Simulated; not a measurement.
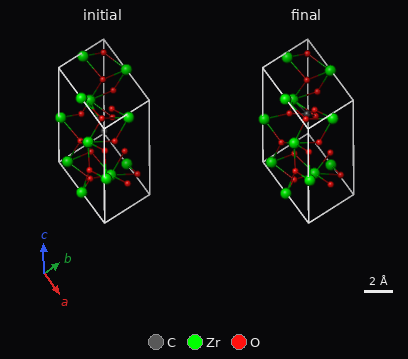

The structure of a defect cell of composition Zr7CO16 before (left) and after (right) a relaxation, at one scale.

The picture is a ball-and-stick view of the cell of the calculation (origin shifted), seen slightly off an axis.

Computed with DFT PBE, scalar-relativistic, plane waves, PAW. Set-up: plane-wave cutoff 420 eV; k-point mesh 2 × 2 × 2; occupations gaussian; smearing width 0.02 eV; mesh shifted by (0.5, 0.5, 0.5); no spin polarisation; atoms relaxed in a fixed cell; force threshold 0.03 eV/Å; at most 40 steps.

Q: Summarise the run.

A: After 12 accepted moves (13 points after the start) the energy has fallen by 10.929 eV per cell of the calculation. Largest force component: 1.7 eV/Å at the start, 0.017 eV/Å at the end. The line search rejected the trial step at point 10 of the run, counted from 0. The atom that moves furthest is the C atom (1.29 Å along [−1 1 2]). Largest moves by element: C 1.29 Å, O 0.36 Å, Zr 0.22 Å. The lattice vectors keep their values. Some distances before and after: C–O 2.167 → 1.315 Å, C–O 2.083 → 1.284 Å, C–O 2.058 → 1.285 Å, C–Zr 3.366 → 2.606 Å. New near contacts form: C–O (2.06 → 1.28 Å), C–O (2.08 → 1.28 Å), C–O (2.17 → 1.31 Å). Bond angles that change, for instance: Zr–O–Zr 145.8° → 131.3°, Zr–O–Zr 101.8° → 113.2°, Zr–O–Zr 109.5° → 98.7°.

Limits of the set-up: the periodic images lie only 6.8 Å apart, so the values are limited by the cell's size.

Cost: the PBE relaxation behind this (24 atoms in its input) took 47 s on 8 threads of Arm Neoverse V2, with a peak memory of 0.85 GiB. Launch command: `dft run input.yaml --threads 8 --pin off --max-ram 16384MiB --backend cpu --events-out ev --progress --plain --runs-dir out`. The host was shared, and the program was a development build.
